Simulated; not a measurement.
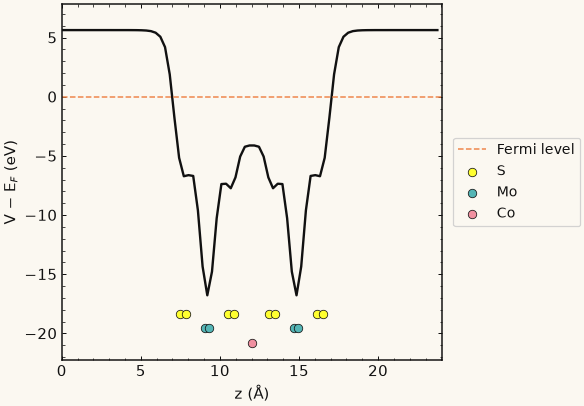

Plane-averaged electrostatic potential energy of an electron across the slab; circles at the bottom mark the heights of the atoms.

System: a (100) slab cut from CoMo₂S₄ (C2/m), unrelaxed, of composition CoMo₄S₈ (not the bulk's), ended by S planes, 13 atoms in the cell.

Level of theory: DFT PBE, scalar-relativistic, plane waves, PAW, no spin polarisation, 11×6×1 k mesh, Gaussian smearing of 0.1 eV.

> What is the work function?

The work function is 5.63 eV, the same on both faces. The two vacuum levels agree, so the slab has no net dipole along its normal.

> How thick are slab and vacuum?

The outermost atoms are 9.0 Å apart, which leaves 15.0 Å of vacuum in a cell 24.0 Å high.

The run has no spin polarisation, so a magnetic state may lie lower. The atoms aren't at rest in this cell (largest force 0.9 eV/Å), so the relaxed material can differ.

Timing: the PBE single point behind this (13 atoms in its input) took 93 s of wall time on one thread (processor not recorded). The program was a development build.
